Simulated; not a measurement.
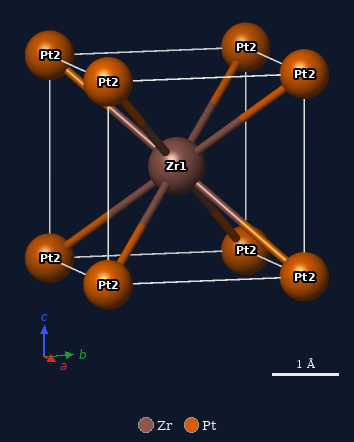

Fig. 1: The structure as given in the input (ball-and-stick view of the cell of the calculation, seen slightly off an axis; atoms are numbered from 1 in the order of the input).

**Two runs on ZrPt**

System: ZrPt (Pm-3m, 2 atoms in the cell).
Method of run A: DFT PBEsol, scalar-relativistic, plane waves, PAW, no spin polarisation.

The structure was made by swapping elements on the sites of another compound; it need not be a known phase. Text and figures count atoms from 1; the logs count them from 0 in places.

**Input file, run A**
```yaml
crystal:
  lattice:
    - [3.1106710491, 0.0, 0.0]
    - [0.0, 3.1106710491, 0.0]
    - [0.0, 0.0, 3.1106710491]
  atoms:
    - { symbol: Zr, position: [0.5, 0.5, 0.5] }
    - { symbol: Pt, position: [0.0, 0.0, 0.0] }
basis:
  ecutwfc: 420
kpoints:
  mp_grid: { grid: [14, 14, 14] }
hamiltonian:
  xc: pbesol
scf:
  occupations: { method: gaussian, width: 0.1 }
output:
  forces: true
  stress: true
  eigenvalues: true
```

Launched with:
```bash
dft run input.yaml --threads 1 --pin off --max-ram 1331MiB --backend cpu --events-out ev --progress --plain --runs-dir out
```

Hardware: 1 thread of an Arm (aarch64) CPU, shared host.

**Output, shortened to warnings, some set-up lines, iterations and results (run A)**
```
Basis set: ecut = 420 eV, 619 PW (Γ), exchange–correlation on 48×48×48 points (8 copies of the dense FFT grid, shifted against one another)
Symmetry: 48 space group operations
k-points: 120 of 2744
Initial density: superposition of atomic densities (neutral atoms: chi_scale 0, normalization atom), corrected by the library's trained network
[...]
SCF iter   1: F=—  HF=-16513.416715 eV  |F-HF|=—  |Δ(HF+E_count)|=         —  Δρ=5.99e-3  dr2=7.67e-3  ethr=1.77e-3  ⟨swp⟩=4.5  Hψ=9208  notcnv=0
SCF iter   2: F=—  HF=-16513.415303 eV  |F-HF|=—  |Δ(HF+E_count)|=   1.41e-3  Δρ=3.31e-3  dr2=2.46e-3  ethr=2.56e-5  ⟨swp⟩=2.2  Hψ=3841  notcnv=0
SCF iter   3: F=—  HF=-16513.414195 eV  |F-HF|=—  |Δ(HF+E_count)|=   1.11e-3  Δρ=3.45e-4  dr2=2.13e-5  ethr=8.19e-6  ⟨swp⟩=2.0  Hψ=3521  notcnv=0
SCF iter   4: F=—  HF=-16513.414190 eV  |F-HF|=—  |Δ(HF+E_count)|=   4.96e-6  Δρ=7.09e-5  dr2=1.42e-6  ethr=7.09e-8  ⟨swp⟩=2.0  Hψ=3433  notcnv=0
SCF iter   5: F=-16513.414190 eV  HF=-16513.414190 eV  |F-HF|=2.59e-8  |Δ(HF+E_count)|=   5.01e-8  Δρ=1.30e-5  dr2=3.91e-8  ethr=4.72e-9  ⟨swp⟩=2.3  Hψ=3779  notcnv=0
SCF iter   6: F=-16513.414190 eV  HF=-16513.414190 eV  |F-HF|=1.46e-11  |Δ(HF+E_count)|=   5.42e-9  Δρ=9.50e-7  dr2=8.87e-11  ethr=1.30e-10  ⟨swp⟩=2.8  Hψ=8204  notcnv=0
SCF 1 converged in 6 iterations: F = -16513.414190 eV  dr2 = 8.87e-11
SCF converged after 6 iterations
Free energy (F): -16513.414190 eV
Harris-Foulkes:  -16513.414190 eV  (|F-HF|=1.46e-11)
Internal energy: -16513.404592 eV  (E = F + TS)
E sigma→0 (E₀):  -16513.409391 eV
Entropy (-TS):   -0.009598 eV (-4.799 meV/atom)
Fermi energy:    23.791470 eV
--- Per-component energies (eV) ---
  E_band       = -129.753674
  E_kinetic    = 990.200163
  E_local      = -2007.745582  (includes V_loc(G=0)·N_el)
  E_nonlocal   = 284.239296
  E_hartree    = 741.255711
  E_xc         = -428.298693
  E_vxc        = -502.639472  (∫ρ·V_xc dr)
  E_paw        = -12218.266619  (= ΣΔE_a)
  E_vpaw       = -376.319622  (= ΣTr[D̂ρ^β])
  E_aug_tail   = 0.000220  (compensation charges beyond the density's cutoff)
  E_ewald      = -3875.241789
  E_core_change = 0.452702  (= ΣΔE_core)
  E_smearing   = -0.009598  (= −TS)
  E_closure    = 0.000000  (closes the sum)
  Σ components = -16513.414190   (vs F -16513.414190, Δ=0.00e0)
--- Forces (eV/Å), atoms counted from 1 ---
  atom   1  Zr     0.00000000    -0.00000000    -0.00000000
  atom   2  Pt    -0.00000000     0.00000000     0.00000000
  max |Σ_I F_I| component: 2.20e-29 eV/Å
--- Stress (GPa, compression-positive) ---
       52.123314      -0.000000       0.000000
        0.000000      52.123314      -0.000000
        0.000000      -0.000000      52.123314
  P = ⅓ Tr σ = 52.1233 GPa (521.233 kbar)
```

Run B used a changed input.

**The two runs side by side**

```csv
quantity,run A,run B
outcome,converged,converged
free energy per atom (eV),−8256.7071,−8256.7137
"energy per atom, smearing taken to zero (eV)",−8256.7047,−8256.7110
gap on the mesh (eV),0.00,0.00
pressure (GPa),52.12,51.43
largest force (eV/Å),0.000,0.000
SCF iterations,6,6
irreducible k-points,120,20
plane waves at Γ,619,619
wall time (shared host),4.6 s,1.6 s
```

What was changed in the input?

The change (lines with − go, lines with + come):
```diff
-  mp_grid: { grid: [14, 14, 14] }
+  mp_grid: { grid: [6, 6, 6] }
```

The free energy of run B is 6.6 meV per atom lower, which measures how much it depends on this numerical setting. The pressure goes from 52.12 to 51.43 GPa. The number of SCF iterations is the same. The irreducible k-points go from 120 to 20.

**Output, shortened to warnings, some set-up lines, iterations and results (run B)**
```
Basis set: ecut = 420 eV, 619 PW (Γ), exchange–correlation on 48×48×48 points (8 copies of the dense FFT grid, shifted against one another)
Symmetry: 48 space group operations
k-points: 20 of 216
Initial density: superposition of atomic densities (neutral atoms: chi_scale 0, normalization atom), corrected by the library's trained network
[...]
SCF iter   1: F=—  HF=-16513.431373 eV  |F-HF|=—  |Δ(HF+E_count)|=         —  Δρ=6.79e-3  dr2=1.30e-2  ethr=1.77e-3  ⟨swp⟩=4.7  Hψ=1541  notcnv=0
SCF iter   2: F=—  HF=-16513.427687 eV  |F-HF|=—  |Δ(HF+E_count)|=   3.69e-3  Δρ=2.02e-3  dr2=4.61e-4  ethr=4.34e-5  ⟨swp⟩=2.0  Hψ=671  notcnv=0
SCF iter   3: F=—  HF=-16513.427502 eV  |F-HF|=—  |Δ(HF+E_count)|=   1.85e-4  Δρ=7.45e-4  dr2=5.35e-5  ethr=1.54e-6  ⟨swp⟩=1.6  Hψ=464  notcnv=0
SCF iter   4: F=—  HF=-16513.427474 eV  |F-HF|=—  |Δ(HF+E_count)|=   2.78e-5  Δρ=3.81e-5  dr2=1.14e-7  ethr=1.78e-7  ⟨swp⟩=2.0  Hψ=650  notcnv=0
SCF iter   5: F=-16513.427474 eV  HF=-16513.427474 eV  |F-HF|=2.54e-9  |Δ(HF+E_count)|=   2.63e-8  Δρ=8.99e-6  dr2=5.89e-9  ethr=3.79e-10  ⟨swp⟩=1.9  Hψ=547  notcnv=0
SCF iter   6: F=-16513.427474 eV  HF=-16513.427474 eV  |F-HF|=7.28e-12  |Δ(HF+E_count)|=   2.74e-9  Δρ=2.92e-7  dr2=6.04e-12  ethr=1.96e-11  ⟨swp⟩=1.5  Hψ=1199  notcnv=0
SCF 1 converged in 6 iterations: F = -16513.427474 eV  dr2 = 6.04e-12
SCF converged after 6 iterations
Free energy (F): -16513.427474 eV
Harris-Foulkes:  -16513.427474 eV  (|F-HF|=7.28e-12)
Internal energy: -16513.416571 eV  (E = F + TS)
E sigma→0 (E₀):  -16513.422023 eV
Entropy (-TS):   -0.010903 eV (-5.452 meV/atom)
Fermi energy:    23.788715 eV
--- Per-component energies (eV) ---
  E_band       = -130.274084
  E_kinetic    = 990.033311
  E_local      = -2006.975919  (includes V_loc(G=0)·N_el)
  E_nonlocal   = 284.078171
  E_hartree    = 740.697967
  E_xc         = -428.275083
  E_vxc        = -502.609179  (∫ρ·V_xc dr)
  E_paw        = -12218.186150  (= ΣΔE_a)
  E_vpaw       = -376.196611  (= ΣTr[D̂ρ^β])
  E_aug_tail   = 0.000220  (compensation charges beyond the density's cutoff)
  E_ewald      = -3875.241789
  E_core_change = 0.452702  (= ΣΔE_core)
  E_smearing   = -0.010903  (= −TS)
  E_closure    = 0.000000  (closes the sum)
  Σ components = -16513.427474   (vs F -16513.427474, Δ=0.00e0)
--- Forces (eV/Å), atoms counted from 1 ---
  atom   1  Zr     0.00000000     0.00000000    -0.00000000
  atom   2  Pt    -0.00000000     0.00000000     0.00000000
  max |Σ_I F_I| component: 3.02e-30 eV/Å
--- Stress (GPa, compression-positive) ---
       51.432754       0.000000       0.000000
        0.000000      51.432754       0.000000
        0.000000       0.000000      51.432754
  P = ⅓ Tr σ = 51.4328 GPa (514.328 kbar)
```

For both runs: Spin–orbit coupling is left out, which matters for Pt. For run A: The cell is under a pressure of 52 GPa at this level, so it is not at its volume of zero pressure. For run B: The cell is under a pressure of 51 GPa at this level, so it is not at its volume of zero pressure.
